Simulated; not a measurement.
Read the following structure.

```yaml
crystal:
  lattice:
    - [6.04715, 0.00000, 0.00000]
    - [-3.02357, 5.23698, 0.00000]
    - [0.00000, 0.00000, 4.28144]
  atoms:
    - { symbol: Rh, position: [0.50000, 0.00000, 0.00000] }
    - { symbol: Rh, position: [0.50000, 0.50000, 0.00000] }
    - { symbol: Rh, position: [0.00000, 0.50000, 0.00000] }
    - { symbol: Pb, position: [0.33333, 0.66667, 0.50000] }
    - { symbol: Pb, position: [0.66667, 0.33333, 0.50000] }
    - { symbol: Pb, position: [0.00000, 0.00000, 0.00000] }
```

Before looking at a picture, describe the arrangement of atoms.

Answer. Chemical formula RhPb. Space group: P6/mmm (No. 191). Lattice: primitive hexagonal. Atoms per cell: 6 (3 Rh, 3 Pb). The neighbours of Rh are six Pb and four Rh (2.76 to 3.02 Å to Pb, 3.02 Å to Rh). Pb bonds to six Rh at 2.76 to 3.02 Å. The bonds build a three-dimensional framework.

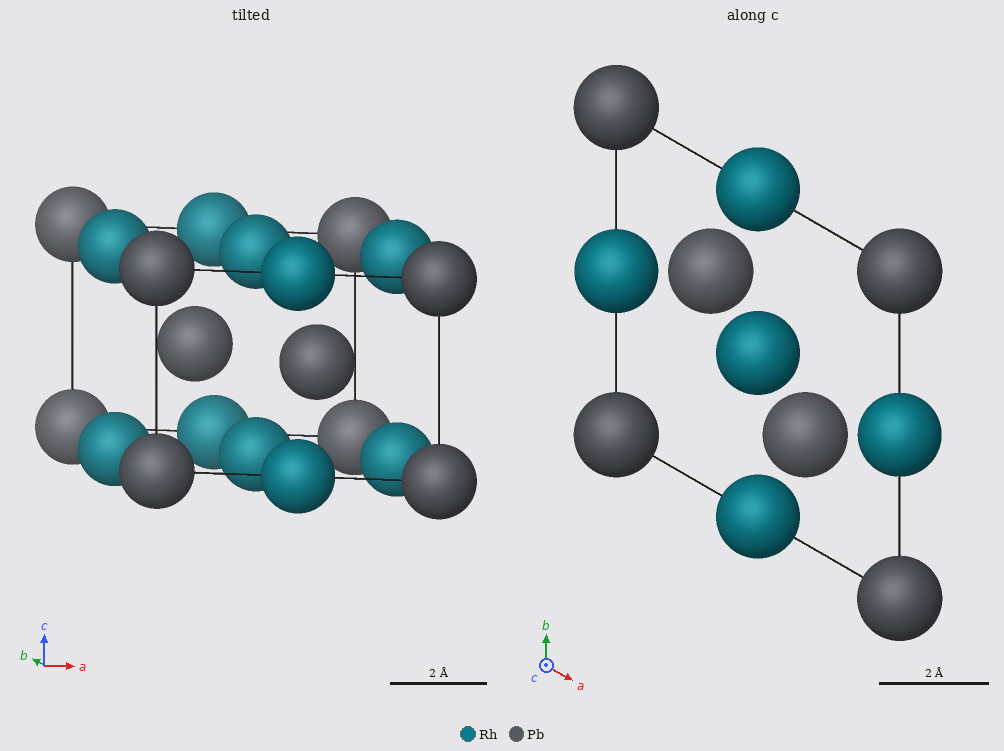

Spheres-only representation of a periodic structure, projected slightly off an axis and along the c axis. The lines enclose the conventional unit cell; boundary atoms appear with their images. Colours: rhodium blue, lead dark grey.

The structure comes from a structure as deposited in the Crystallography Open Database. It was relaxed with DFT r2SCAN, scalar-relativistic, plane waves, PAW under a constraint or pressure on the cell, so some stress remains.

At this level of theory the run's own cell isn't at rest (stretched, at -7 GPa), so its distances can differ from those at equilibrium, the more so the softer the solid.

Time and hardware: the r2SCAN cell relaxation behind this (6 atoms in its input) took 69 s (wall time) on one thread of Intel Xeon 6975P-C (Granite Rapids), with a peak memory of 0.91 GiB. Command: `dft run input.yaml --threads 1 --pin off --max-ram 2560MiB --backend cpu --events-out ev --progress --plain --runs-dir out`. The host was shared, and the program was a development build.
